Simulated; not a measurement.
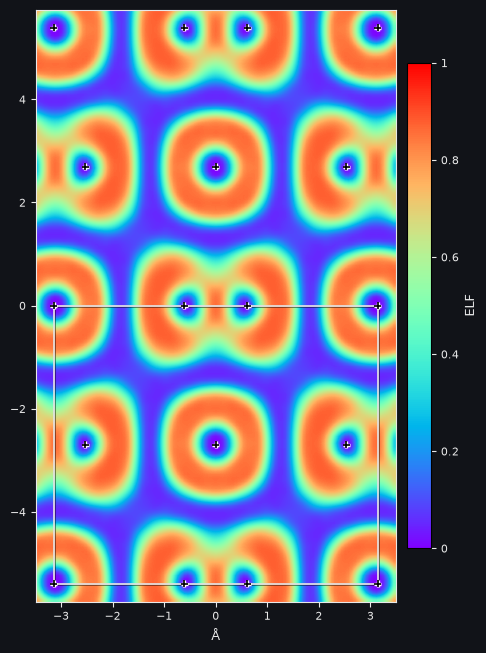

The electron localisation function on a plane through atoms (crosses mark nuclei in the plane).

The calculation used an electronic-structure code, DFT, PBE, PAW with the program's default frozen-core files, scalar-relativistic.

Candidates:
A. CaF₂, a = 5.46 Å, b = 5.46 Å, c = 5.46 Å, α = 90.00°, β = 90.00°, γ = 90.00°. Space group Fm-3m; computed pressure about 2 GPa in this cell.
B. SrN₂, a = 3.81 Å, b = 3.81 Å, c = 6.28 Å, α = 90.00°, β = 90.00°, γ = 90.00°. Space group I4/mmm; not relaxed (largest force 1.6 eV/Å); computed pressure about 3 GPa in this cell.

Which candidate gave the map?

Candidate B: SrN₂ on the (110) plane of the conventional cell, which holds Sr and N. N–N (1.23 Å): the ELF peaks at about 0.85 between the atoms. Sr–N (2.53 Å): the ELF is about 0.05 at the midpoint (a largely ionic contact).

Of two timed runs behind this (inputs of 3 atoms), the shorter took 11 s of wall time and the longer 27 s, on one thread of Arm Neoverse V1 or Arm Neoverse V2. The hosts were shared, so the times are rough. The program was a development build.
